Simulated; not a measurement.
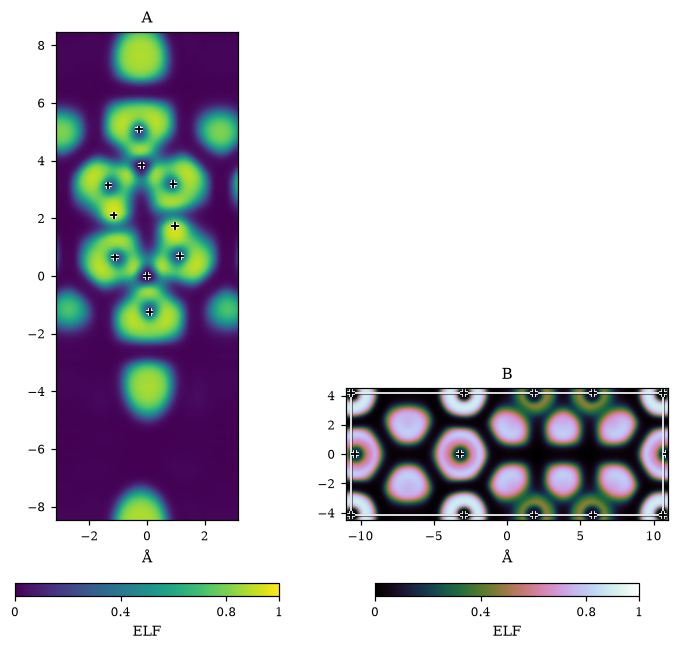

The electron localisation function of 2 systems, each on a plane through atoms (crosses mark nuclei in the plane).

Theory: DFT PBEsol, scalar-relativistic, plane waves, PAW.

System 1: KHCO$_{3}$, the (101) plane of the conventional cell. Space group P2₁/c.

System 2: Cs$_{3}$Bi$_{2}$I$_{9}$, the (11̄0) plane of the conventional cell. Space group P6₃/mmc.

```xyz
28
Lattice="8.3265 0.0000 0.0000 -4.1632 7.2110 0.0000 0.0000 0.0000 21.2847" Properties=species:S:1:pos:R:3 pbc="T T T"
Cs    0.0000    4.8073    1.4740
Cs    4.1633    2.4036   12.1163
Cs    0.0000    4.8073    9.1684
Cs    4.1633    2.4036   19.8107
Cs    0.0000    0.0000    5.3212
Cs    0.0000    0.0000   15.9635
Bi    0.0000    4.8073   17.9585
Bi    4.1633    2.4036    7.3162
Bi    0.0000    4.8073   13.9685
Bi    4.1633    2.4036    3.3262
I     4.1633    4.8868    1.7262
I    -2.1505    6.0489   12.3685
I     2.0128    1.1620    1.7262
I     0.0000    2.3242   12.3685
I     6.3138    1.1620    1.7262
I     2.1504    6.0489   12.3685
I     2.0128    1.1620    8.9162
I    -2.1505    6.0489   19.5585
I     4.1633    4.8868    8.9162
I     2.1504    6.0489   19.5585
I     6.3138    1.1620    8.9162
I     0.0000    2.3242   19.5585
I     0.0000    7.1202    5.3212
I     2.1602    3.5601   15.9635
I    -2.0030    3.6508    5.3212
I     4.1632    0.0908   15.9635
I     2.0031    3.6508    5.3212
I     6.1662    3.5601   15.9635
```

Question: Match each panel to its system.

Answer: Panel A is system 1, KHCO$_{3}$: the plane holds H, C and O. O–H (1.06 Å): the ELF climbs to about 0.95 towards the hydrogen, as it does in any bond to H (a covalent bond by its length). Panel B is system 2, Cs$_{3}$Bi$_{2}$I$_{9}$: the plane holds Cs, Bi and I.

Of two timed runs behind this (PBEsol single point; inputs of 24 to 28 atoms), the shorter took 78 s of wall time and the longer 13 min, on 8 threads of Arm Neoverse N1 or Intel Xeon at 2.5 GHz (Skylake/Cascade Lake). Launch command: `dft run input.yaml --threads 8 --pin off --max-ram 22528MiB --backend cpu --events-out ev --progress --plain --runs-dir out`. The hosts were shared, and the program was a development build.
